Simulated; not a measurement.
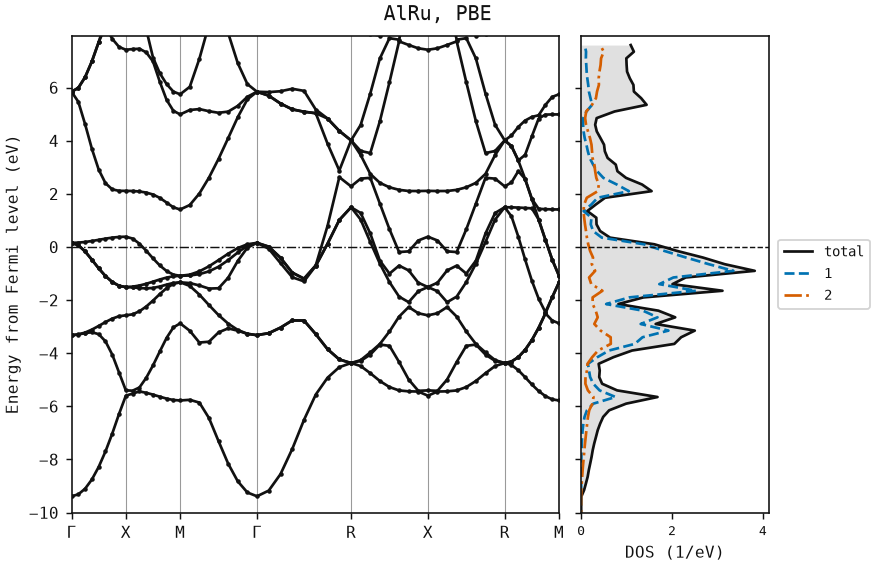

Band structure and density of states. Energies are counted from the Fermi level. The path runs straight from each named point to the next. The partial curves are projected on Löwdin-orthogonalised atomic shells.

System: AlRu, space group Pm-3m (No. 221), 2 atoms in the cell; a = 3.04 Å, b = 3.04 Å, c = 3.04 Å, α = 90.00°, β = 90.00°, γ = 90.00°.

Computed with an electronic-structure code: DFT with PBE, PAW plane waves, no spin polarisation, 11×11×11 k mesh, 420 eV cutoff, Fermi-Dirac smearing of 0.1 eV.

**The numbered curves are projections. Which is which? The candidates: Al 3p, Ru 4d.**

1 is Ru 4d; 2 is Al 3p.

**Does this material conduct, going by its bands?**

A metal: 3 bands cross the Fermi level along this path.

The cell is at −7 GPa in this functional.

The run behind this (2 atoms in its input) took 19 s of wall time on one thread (processor not recorded). The program was a development build.
